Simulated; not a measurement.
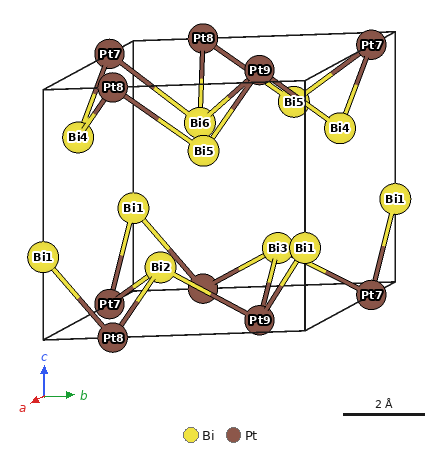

A crystal of Bi2Pt (built on the database_157 type), before the relaxation. Style: ball-and-stick. Shown: the cell of the calculation, slightly off an axis.

Case: structure listed in a database for this formula (P31m, No. 157).

Method: DFT PBE, scalar-relativistic, plane waves, PAW.

Input file:
```yaml
crystal:
  lattice:
    - [6.6199725988, 0.0, 0.0]
    - [-3.3099862994, 5.7330644429, 0.0]
    - [0.0, 0.0, 6.34723732]
  atoms:
    - { symbol: Bi, position: [0.0, 0.0, 0.33119534] }
    - { symbol: Bi, position: [0.66666667, 0.33333333, 0.21280371] }
    - { symbol: Bi, position: [0.33333333, 0.66666667, 0.21280371] }
    - { symbol: Bi, position: [0.61254754, 0.0, 0.73392804] }
    - { symbol: Bi, position: [0.0, 0.61254754, 0.73392804] }
    - { symbol: Bi, position: [0.38745246, 0.38745246, 0.73392804] }
    - { symbol: Pt, position: [0.26570798, 0.0, 0.99990404] }
    - { symbol: Pt, position: [0.0, 0.26570798, 0.99990404] }
    - { symbol: Pt, position: [0.73429202, 0.73429202, 0.99990404] }
basis:
  ecutwfc: 420
kpoints:
  mp_grid: { grid: [6, 6, 6] }
hamiltonian:
  xc: pbe
scf:
  occupations: { method: gaussian, width: 0.1 }
output:
  forces: true
  stress: true
  eigenvalues: true
relax:
  adjacent_minimum: "off"
  f_tol: 0.01
  max_steps: 80
  cell: { stress_tol: 0.05 }
```

Command:
```bash
dft run input.yaml --threads 1 --pin off --max-ram 2560MiB --backend cpu --events-out ev --progress --plain --runs-dir out
```

Q: Where does the relaxation end?

A: The energy falls by 5.6 meV per atom in 3 accepted moves (6 points after the start). The largest force component goes from 0.45 to 0.0066 eV/Å. Pressure: 2.09 GPa at the start and 0.02 GPa at the end. The line search rejected the trial steps at points 1, 3 of the run. At 1 point the geometry stayed and the basis and grid were re-selected for the new cell (energy shift of 0.1 meV per atom at most each time). The largest move relative to the cell is that of Bi1, 0.069 Å along +c. By element the largest moves are Bi 0.069 Å, Pt 0.034 Å. The volume changes by +1.2 %, with a = b 6.620 → 6.679 Å (+0.9 %), c 6.347 → 6.310 Å (−0.6 %). Near-neighbour distances that change, for instance: Bi4–Pt8 2.830 → 2.865 Å, Bi1–Pt7 2.741 → 2.773 Å, Bi2–Pt7 2.808 → 2.839 Å, Bi4–Pt7 2.850 → 2.875 Å. The space group stays P31m (No. 157). Cost: 7.3 min on 1 thread of Arm Neoverse V2, on a shared host, peak memory 0.88 GiB.

After the run, drawn alike:

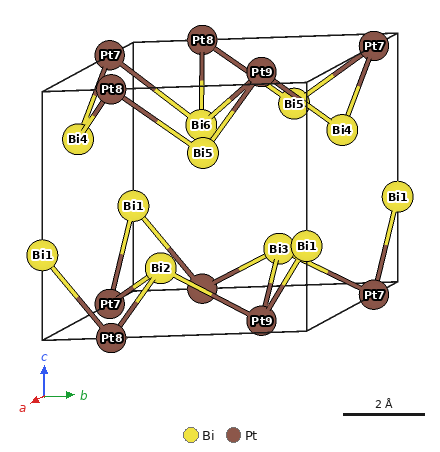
